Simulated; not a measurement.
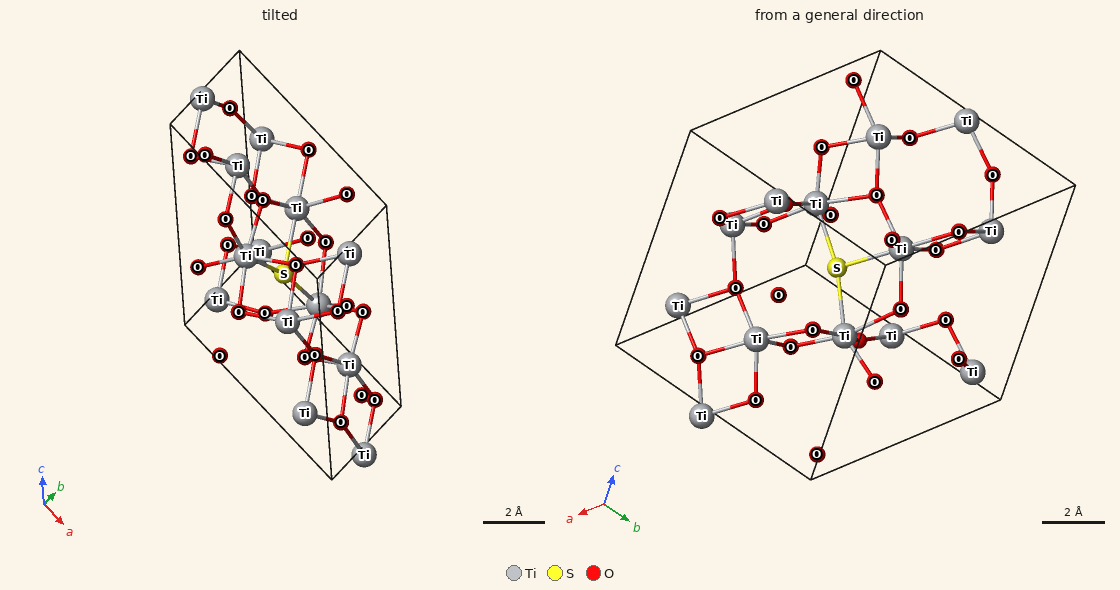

Crystal structure, ball-and-stick style, seen slightly off an axis and from a general direction. Lines trace the edges of the supercell. The host is TiO₂, in a cell of 30 sites, and the cell is neutral.

Describe the defect.

Answer. Sulfur on an oxygen site (a substitutional impurity). It is bonded to three Ti in a distorted T-shaped arrangement at about 2.2 to 2.3 Å. Some metal-metal contacts may not be counted.

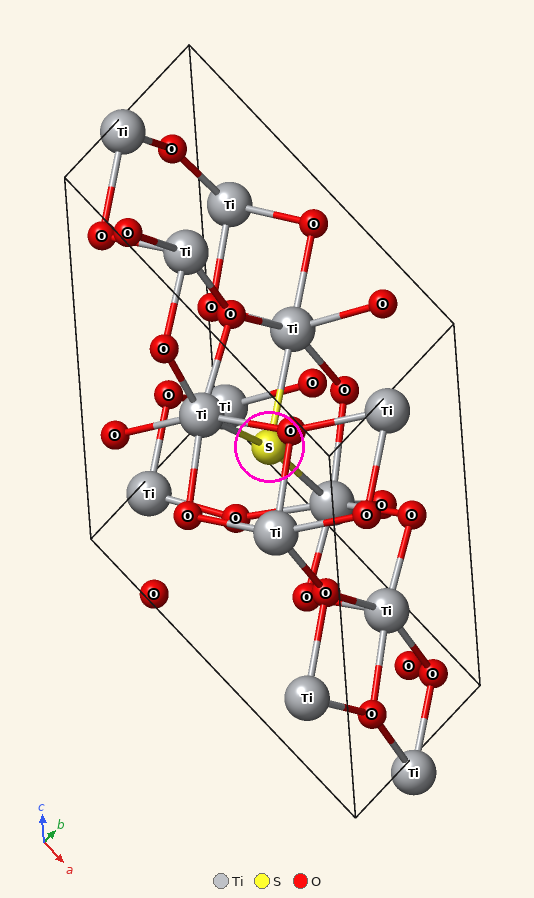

The same cell with a ring at the defect's site.

The atoms were relaxed in the host's cell with DFT PBE, scalar-relativistic, plane waves, PAW.

The PBE relaxation behind this (30 atoms in its input) took 44 s of wall time on 8 threads of Arm Neoverse V2, with a peak memory of 1.3 GiB. The machine was shared with other jobs. The program was a development build.
